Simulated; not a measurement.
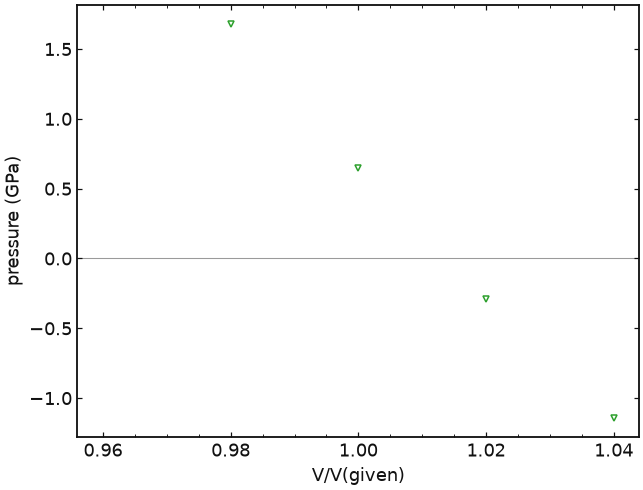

The picture above shows the pressure against V/V(given) for LaZn, space group Pm-3m (No. 221).

Cell as given: a = 3.750 Å, b = 3.750 Å, c = 3.750 Å, α = 90.00°, β = 90.00°, γ = 90.00°; 2 atoms.

Method: periodic Kohn-Sham DFT of a crystal at fixed atoms, scaled to the stated factor times the given cell; pressure positive in compression. Level: PBE.

| setting | value |
| --- | --- |
| method | frozen-core PAW |
| relativity | scalar |
| k mesh | 9×9×9 |
| occupations | Fermi–Dirac |
| smearing width | 0.05 eV |
| wave cutoff | 420 eV |
| PAW set | soft_2 |

V(given) is 26.37 Å³/atom.

The point at V/V(given) 0.96 is left out of the plot. What does the calculation give there?

```
V/V(given)  pressure (GPa)
      0.96           2.814
```

Note: no spin-orbit coupling on heavy atoms.

Time and hardware: 5 timed runs behind this (inputs of 2 atoms) took 4.9 to 20 s of wall time each (median 5.9 s), on one thread of Intel Xeon Platinum 8259CL (Skylake/Cascade Lake). The hosts were shared, and the program was a development build.
